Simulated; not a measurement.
**YH3O3: density, localisation and related maps**

```cif
data_structure
_symmetry_space_group_name_H-M 'P 1'
_symmetry_Int_Tables_number 1
_cell_length_a 6.2799
_cell_length_b 6.2799
_cell_length_c 3.5313
_cell_angle_alpha 90.000
_cell_angle_beta 90.000
_cell_angle_gamma 120.000
_cell_volume 120.61
loop_
_atom_site_label
_atom_site_type_symbol
_atom_site_fract_x
_atom_site_fract_y
_atom_site_fract_z
_atom_site_occupancy
Y1 Y 0.33333 0.66667 0.25000 1
Y2 Y 0.66667 0.33333 0.75000 1
H1 H 0.86140 0.13814 0.25000 1
H2 H 0.72327 0.86140 0.75000 1
H3 H 0.27673 0.13860 0.25000 1
H4 H 0.13860 0.86186 0.75000 1
H5 H 0.13814 0.27673 0.75000 1
H6 H 0.86186 0.72327 0.25000 1
O1 O 0.60399 0.68866 0.75000 1
O2 O 0.68866 0.08467 0.25000 1
O3 O 0.39601 0.31134 0.25000 1
O4 O 0.31134 0.91533 0.75000 1
O5 O 0.08467 0.39601 0.75000 1
O6 O 0.91533 0.60399 0.25000 1
```

Space group P6₃/m; a cell that goes back to a database of computed crystals (as listed there, or changed since), not necessarily the ambient phase; started from the database structure prototype, which need not be the ambient phase.

Level of theory: DFT, HSE06, plane waves, PAW.

Core electrons are frozen (PAW), and the valence fields are smoothed inside the atomic spheres.

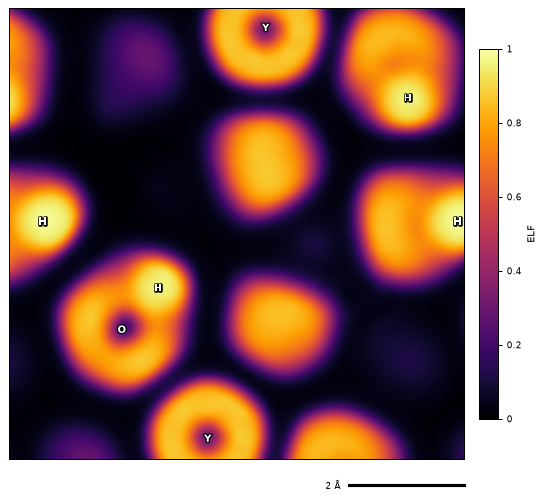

Figure 1. Electron localisation function on the (111) plane of the conventional cell.

### What do the fields say about this system?

The section cuts through Y, H and O sites. Atoms just off the plane (O, 0.5 Å away) can leave unmarked features too. O–H (0.96 Å): the ELF climbs to about 1 towards the hydrogen, as it does in any bond to H (a covalent bond by its length). Y–O (2.41 Å): the ELF peaks at about 0.85 in the valence shell of O, 0.6 Å from its nucleus, and drops to about 0.10 between the two atoms (a largely ionic contact). The features right at Y lie inside the PAW spheres, where the map follows smoothed inner orbitals and isn't to be read closely.

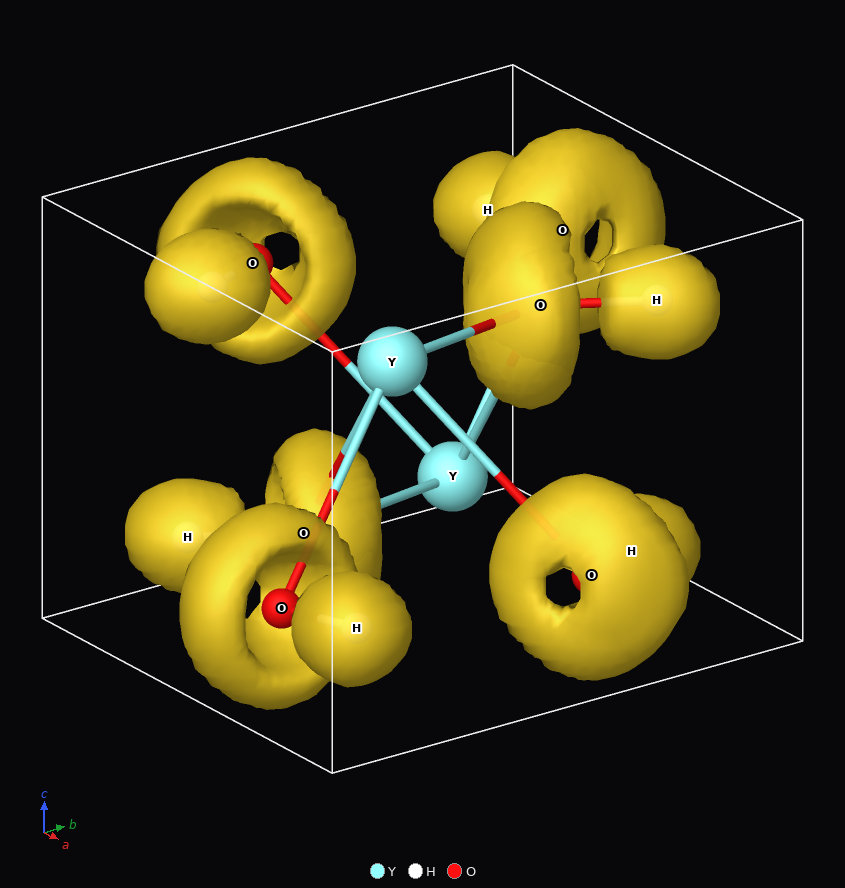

Figure 2. Isosurface of the electron localisation function at 0.8 (yellow), seen slightly off an axis. Only the valence region is drawn (cores and ρ < 0.01 e/Å³ removed). Sticks mark near contacts.

### What do the ELF domains correspond to?

The surface consists of six regions around hydrogen nuclei and six regions wrapped around O (the valence shell of each), counted in one cell of 14 atoms. Any copies at cell faces, edges or corners count once.

### Does the calculation give a band gap?

It is gapped, with a Kohn–Sham gap of 5.6 eV on the k-point mesh, an upper bound to the gap of this method.

Run time: the HSE06 single point behind this (14 atoms in its input) took 2 min of wall time on one NVIDIA H100 GPU, with 2 threads of AMD EPYC 7R13 (Zen 3). The host was shared, and the program was a development build.
